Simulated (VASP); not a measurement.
## A series of single points on Li4FeN2

System: Li4FeN2 (7 atoms in the cell).
Method: Kohn-Sham DFT of a periodic cell, PBE, VASP PAW PBE potentials, recommended, spin-polarised (VASP 6.6.1).

The 7 runs differ only in the geometry, by an even scaling of the cell at fixed fractional positions. The structure derives from a Materials Project entry.

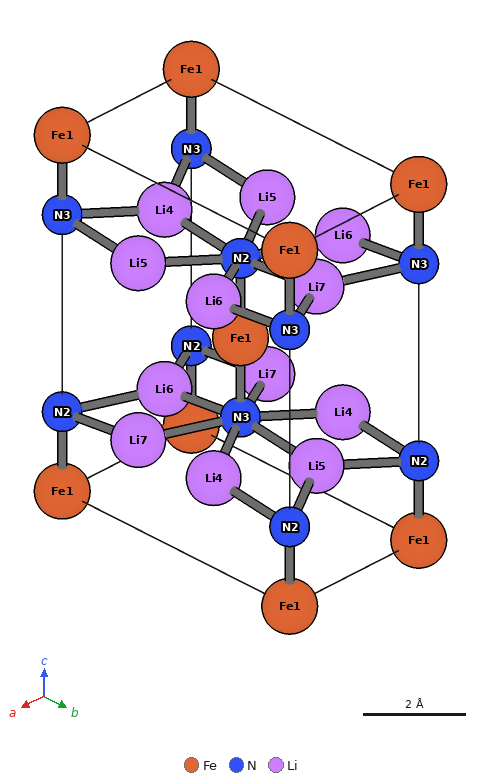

Figure 1. The structure of run 4 (ball-and-stick view of the cell 2 times as large as that of the calculation, set on its symmetry axes, seen at an oblique angle; atoms are numbered from 1 in the order of the input).

**INCAR of run 4**
```
  PREC = Accurate
  ENCUT = 520
  EDIFF = 1E-7
  ISMEAR = -1
  SIGMA = 0.05
  LREAL = False
  LASPH = True
  NELM = 100
  ALGO = Normal
  ISIF = 2
  LWAVE = False
  LCHARG = True
  ISPIN = 2
  MAGMOM = 3 0 0 0 0 0 0
  LORBIT = 11
  LMAXMIX = 4
  GGA = PE
  LELF = True
  LVHAR = True
  NBANDS = 28
```

**KPOINTS of run 4**
```
Automatic mesh
0
Gamma
  9 9 9
```

**POSCAR of run 4**
```
Li4FeN2
1.0
   -1.8032640000      3.1626220000      4.0741340000
    1.8032640000     -3.1626220000      4.0741340000
    1.8032640000      3.1626220000     -4.0741340000
Fe N Li
1 2 4
Direct
    0.0000000000      0.0000000000      0.0000000000
    0.2231970000      0.2231970000      0.0000000000
    0.7768030000      0.7768030000      0.0000000000
    0.9174160000      0.2516560000      0.6657600000
    0.0825840000      0.7483440000      0.3342400000
    0.4141040000      0.7483440000      0.6657600000
    0.5858960000      0.2516560000      0.3342400000
```

Command:
```bash
cat potpaw_PBE.64/Fe/POTCAR potpaw_PBE.64/N/POTCAR potpaw_PBE.64/Li_sv/POTCAR > POTCAR
mpirun -np 1 vasp_std > vasp.out
```

Run 5 has the same physical settings and fractional positions; its lattice vectors (Å) are:
```
  -1.815206    3.183567    4.101116
   1.815206   -3.183567    4.101116
   1.815206    3.183567   -4.101116
```

**Results, with one run withheld**

```csv
run,volume per atom (Å³),"free energy per atom, from the lowest run given (meV)",pressure (GPa)
1,12.480,7.63,3.51
2,12.746,2.79,2.03
3,13.012,0.31,0.67
4,13.277,0.00,−0.57
5,13.543,?,?
6,13.808,5.12,−2.74
7,14.074,10.22,−3.68
```

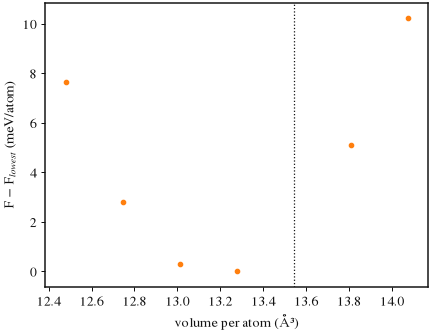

Figure 2. Free energy per atom of the runs given; the dotted line marks run 5.

What should run 5 give?

A cubic polynomial in V^(−2/3) (the Birch–Murnaghan form), fitted to the 6 runs given, misses them by at most 0.01 meV per atom. With x = V^(−2/3) − 0.17892 Å⁻², it reads F = −0.10825 − 94.194 x + 1.7573e+05 x² − 2.2136e+05 x³ (meV per atom). At run 5 it gives 1.67 meV per atom, and the run itself gives 1.66. The slope of the fit gives a pressure −dF/dV of −1.56 GPa there, and the run prints −1.71 GPa. The two needn't agree exactly: the fit is approximate, and the printed stress carries an error of its own. The fit has its minimum at 13.184 Å³ per atom, where V d²F/dV² gives 60.9 GPa. Cell shape and fractional positions are held, so this is the stiffness under even scaling; the relaxed bulk modulus wasn't computed.

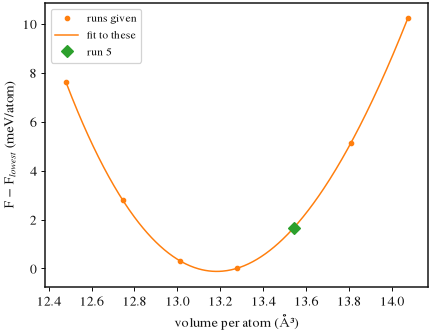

Figure 3. The fit and the withheld run.

**OSZICAR and lines of OUTCAR (run 5)**
```
N       E                     dE             d eps       ncg     rms          rms(c)
DAV:   1     0.228648146527E+03    0.22865E+03   -0.12555E+04 14024   0.112E+03
DAV:   2    -0.525452119640E+01   -0.23390E+03   -0.21180E+03 14360   0.306E+02
DAV:   3    -0.421702530122E+02   -0.36916E+02   -0.36030E+02 22208   0.998E+01
DAV:   4    -0.459187061487E+02   -0.37485E+01   -0.36616E+01 24296   0.328E+01
DAV:   5    -0.462308557797E+02   -0.31215E+00   -0.31196E+00 22008   0.779E+00    0.268E+01
DAV:   6    -0.587779811320E+02   -0.12547E+02   -0.14889E+02 18320   0.103E+02    0.706E+01
DAV:   7    -0.330825329525E+02    0.25695E+02   -0.64097E+01 17356   0.749E+01    0.994E+00
DAV:   8    -0.335311170211E+02   -0.44858E+00   -0.38382E+00 18948   0.101E+01    0.441E+00
DAV:   9    -0.332551821455E+02    0.27593E+00   -0.44391E-01 21780   0.913E+00    0.208E+00
DAV:  10    -0.333164914172E+02   -0.61309E-01   -0.40470E-01 19524   0.229E+00    0.414E+00
DAV:  11    -0.332921840328E+02    0.24307E-01   -0.96589E-02 19752   0.305E+00    0.223E+00
DAV:  12    -0.333107761535E+02   -0.18592E-01   -0.50719E-02 18420   0.163E+00    0.326E+00
DAV:  13    -0.332785621807E+02    0.32214E-01   -0.65979E-02 19944   0.266E+00    0.876E-01
DAV:  14    -0.332877937039E+02   -0.92315E-02   -0.19607E-02 19756   0.808E-01    0.104E+00
DAV:  15    -0.332876604904E+02    0.13321E-03   -0.45924E-03 20364   0.757E-01    0.488E-01
DAV:  16    -0.332877832537E+02   -0.12276E-03   -0.99147E-04 18424   0.195E-01    0.268E-01
DAV:  17    -0.332878376093E+02   -0.54356E-04   -0.79363E-04 19288   0.328E-01    0.330E-02
DAV:  18    -0.332879138728E+02   -0.76263E-04   -0.21331E-04 18684   0.109E-01    0.722E-02
DAV:  19    -0.332879162868E+02   -0.24141E-05   -0.25134E-05 20248   0.377E-02    0.484E-02
DAV:  20    -0.332879149595E+02    0.13274E-05   -0.18531E-05 18964   0.445E-02    0.733E-03
DAV:  21    -0.332879164030E+02   -0.14435E-05   -0.30871E-06 17948   0.112E-02    0.479E-03
DAV:  22    -0.332879165745E+02   -0.17156E-06   -0.29284E-07 17012   0.497E-03    0.227E-03
DAV:  23    -0.332879166419E+02   -0.67355E-07   -0.40322E-08 12984   0.166E-03
   1 F= -.33287917E+02 E0= -.33272608E+02  d E =-.306170E-01  mag=     3.6508
[... from OUTCAR:]
  free energy    TOTEN  =       -33.28791664 eV
  energy without entropy =      -33.25729964  energy(sigma->0) =      -33.27260814
 E-fermi :   1.1262     XC(G=0):  -8.3966     alpha+bet : -9.7796
  free  energy   TOTEN  =       -33.2879166419 eV
  energy  without entropy=      -33.2572996444  energy(sigma->0) =      -33.27260814
```

Wall times with 7 atoms in the input: PBE equation of state (6 runs), 7.5 to 11 min each; PBE single point, 9.9 min. They ran on one MPI rank of Intel Xeon 6975P-C (Granite Rapids). This isn't a like-for-like benchmark. The hosts were shared, so the times are rough.
